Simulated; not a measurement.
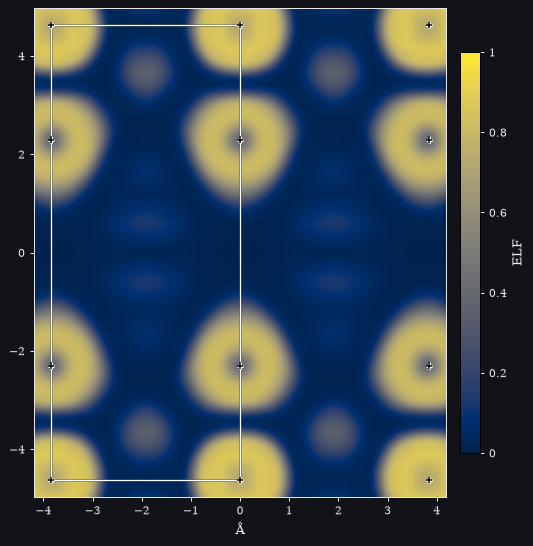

The electron localisation function on a plane through atoms (crosses mark nuclei in the plane).

Computed with DFT r2SCAN, scalar-relativistic, plane waves, PAW.

Candidates:
A. CaF2, a = 6.54 Å, b = 3.85 Å, c = 3.85 Å, α = 90.00°, β = 123.71°, γ = 90.00°. Space group C2/m; a cell that goes back to a database of computed crystals (as listed there, or changed since), not necessarily the ambient phase.
B. P, a = 2.43 Å, b = 2.43 Å, c = 2.43 Å, α = 90.00°, β = 90.00°, γ = 90.00°. Space group Pm-3m; computed without spin polarisation.

### Which candidate gave the map?

Candidate A: CaF2 on the (101) plane of the conventional cell, which holds Ca and F. Ca–F (2.32 Å): the ELF is about 0.05 at the midpoint: an ionic contact with no shared pair.

Of two timed runs behind this, the shorter needed 1.7 min of wall time and the longer 2.3 min, on one thread of AMD EPYC (Zen 3) or Intel Xeon Platinum 8259CL (Skylake/Cascade Lake). The hosts were shared with other jobs. The program was a development build.
